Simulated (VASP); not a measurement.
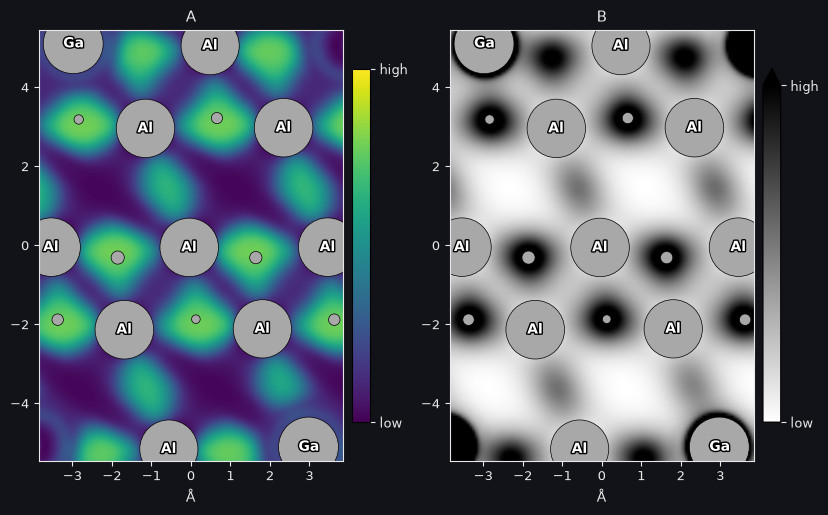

Al$_{15}$GaO$_{24}$ (cell with a defect): 2 fields on the (011̄) plane of the calculation cell, with unlabelled colour scales. Grey discs cover the atomic cores.

Computed pressure about 10 GPa in this cell.

Theory: Kohn-Sham DFT of a periodic cell, PBE, VASP PAW PBE potentials, recommended (VASP 6.6.1).

```
CELL_PARAMETERS angstrom
-4.76050 -2.74848 4.33187
4.76050 -2.74848 4.33187
0.00000 5.49695 4.33187
ATOMIC_POSITIONS crystal
Ga 0.35683 0.35683 0.35683
Al 0.85229 0.85256 0.35229
Al 0.85256 0.35229 0.85229
Al 0.35229 0.85229 0.85256
Al 0.14863 0.14863 0.14863
Al 0.65039 0.64941 0.14646
Al 0.64941 0.14646 0.65039
Al 0.14646 0.65039 0.64941
Al 0.64780 0.64780 0.64780
Al 0.14689 0.14678 0.64957
Al 0.14678 0.64957 0.14689
Al 0.64957 0.14689 0.14678
Al 0.85173 0.85173 0.85173
Al 0.35147 0.35233 0.85273
Al 0.35233 0.85273 0.35147
Al 0.85273 0.35147 0.35233
O 0.59616 0.40296 0.74904
O 0.09629 0.90246 0.75053
O 0.09263 0.40486 0.24519
O 0.59756 0.90384 0.25011
O 0.74904 0.59616 0.40296
O 0.24519 0.09263 0.40486
O 0.25011 0.59756 0.90384
O 0.75053 0.09629 0.90246
O 0.40296 0.74904 0.59616
O 0.90384 0.25011 0.59756
O 0.90246 0.75053 0.09629
O 0.40486 0.24519 0.09263
O 0.40443 0.60503 0.24431
O 0.90410 0.09607 0.24880
O 0.90239 0.59693 0.75080
O 0.40309 0.09632 0.74795
O 0.24431 0.40443 0.60503
O 0.75080 0.90239 0.59693
O 0.74795 0.40309 0.09632
O 0.24880 0.90410 0.09607
O 0.60503 0.24431 0.40443
O 0.09632 0.74795 0.40309
O 0.09607 0.24880 0.90410
O 0.59693 0.75080 0.90239
```

Question: Match the panels to the quantities (electron localisation function and valence pseudo-density).

Answer: Panel A: electron localisation function. Panel B: valence pseudo-density.

The PBE single point behind this (40 atoms in its input) took 15 min of wall time on one MPI rank of Intel Xeon Platinum 8259CL (Skylake/Cascade Lake). Launch command: `mpirun -np 1 vasp_std > vasp.out`. The host was shared, so the time is rough.
